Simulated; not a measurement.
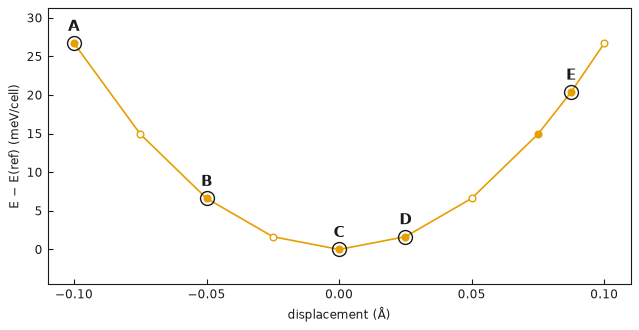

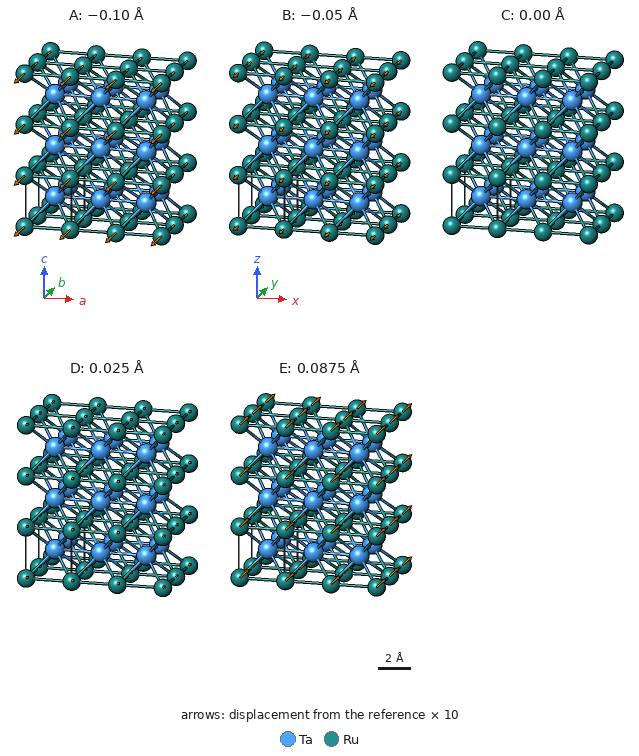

A scan of a crystal of TaRu (P4/mmm): the whole Ru sublattice is shifted rigidly, along Cartesian [1 1 1], all else fixed. The lettered frames are marked on the plot. Hollow markers are points alike by symmetry, not computed again. Style: ball-and-stick. Shown: the cell of the calculation, repeated 3 × 2 × 3 with one cell outlined, slightly off an axis. Orange arrows: displacements from the reference.

Theory: DFT r2SCAN, scalar-relativistic, plane waves, PAW. Settings: plane-wave cutoff 500 eV; k-point mesh 16 × 16 × 14; occupations gaussian; smearing width 0.15 eV; no spin polarisation. Energies (free energies at the smearing named) are counted from the cell as listed in its source, which wasn't relaxed.

Q: Read off the main features of the energy profile.

A: The lowest computed point lies at the displacement 0.00 Å (0.0 meV/cell). A fit over the points gives a curvature at zero of about 5.3 eV/Å² per cell. The well is symmetric. At the highest point the shortest interatomic distance is 2.65 Å, against 2.74 Å in the reference. The distortion takes the space group from P4/mmm to Cm.

The computed points:

| displacement (Å) | E − E(ref) (meV/cell) |
| --- | --- |
| −0.1000 | 26.7 |
| −0.0750 | 14.9 |
| −0.0500 | 6.6 |
| −0.0250 | 1.7 |
| 0.0000 | 0.0 |
| 0.0250 | 1.7 |
| 0.0500 | 6.6 |
| 0.0750 | 14.9 |
| 0.0875 | 20.4 |
| 0.1000 | 26.7 |

Points that are alike by symmetry were computed once.

Time and hardware: 5 of the runs behind this (r2SCAN single point; inputs of 2 atoms) took 3.2 to 4.2 min of wall time each (median 3.4 min), on one thread of Intel Xeon at 2.5 GHz (Skylake/Cascade Lake). Launch command: `dft run input.yaml --threads 1 --pin off --max-ram 2560MiB --backend cpu --events-out ev --progress --plain --runs-dir out`. The hosts were shared with other jobs. The program was a development build.
